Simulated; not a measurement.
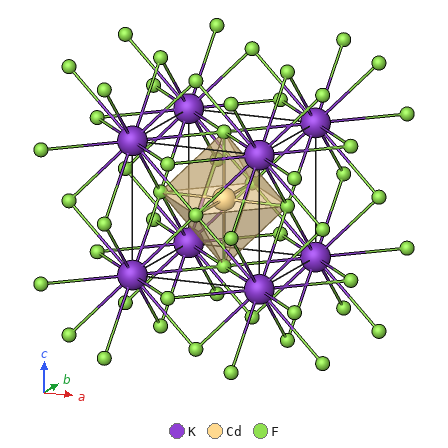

System: KCdF₃, space group Pm-3m (No. 221). The picture shows the cell.

Input of the run:
```
crystal:
  lattice:
    - [4.3853400929, 0.0, 0.0]
    - [0.0, 4.3853400929, 0.0]
    - [0.0, 0.0, 4.3853400929]
  atoms:
    - { symbol: K, position: [0.0, 0.0, 0.0] }
    - { symbol: Cd, position: [0.5, 0.5, 0.5] }
    - { symbol: F, position: [0.0, 0.5, 0.5] }
    - { symbol: F, position: [0.5, 0.0, 0.5] }
    - { symbol: F, position: [0.5, 0.5, 0.0] }
kpoints:
  mp_grid: { grid: [6, 6, 6] }
hamiltonian:
  xc: pbesol
scf:
  occupations: { method: fixed }
phonons:
  method: dfpt
  dielectric: true
  qpoints: [[0, 0, 0]]
  rigid_motions: translations
```

Run as:
```bash
dft run input.yaml --threads 4 --pin off --max-ram 5529MiB --backend cpu --events-out ev --progress --plain --runs-dir out
```

Computed with an electronic-structure code: Born effective charges by linear response at the zone centre, in units of the proton charge, Cartesian axes of the given cell; DFT, PBEsol, plane waves, PAW. Level: PBEsol, no spin polarisation.

- periodic directions: 3
- potentials: PAW
- wave cutoff: 420 eV
- k mesh: 6×6×6

What does the calculation give for the mean Born effective charge of each atom? The cases: K; Cd; F 1; F 2; F 3.

The largest in size is that of Cd, 2.33 e, and the charges add up to 0.00 e. F 1, F 2 and F 3 are equally anisotropic; for F 1: its diagonal components run from −1.79 to −0.87 e.

```csv
atom,mean Born effective charge (e),Born charge xx (e),Born charge zz (e)
K,1.197,1.197,1.197
Cd,2.325,2.325,2.325
F 1,-1.174,-1.790,-0.866
F 2,-1.174,-0.866,-0.866
F 3,-1.174,-0.866,-1.790
```

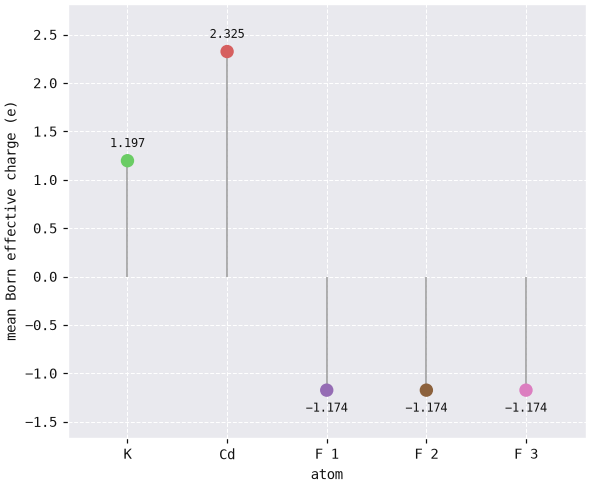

Timing: the PBEsol phonon run behind this needed 40 s (wall time) on 4 threads of Arm Neoverse V1, with a peak memory of 1.1 GiB. The host was shared, so the time is rough. The program was a development build.
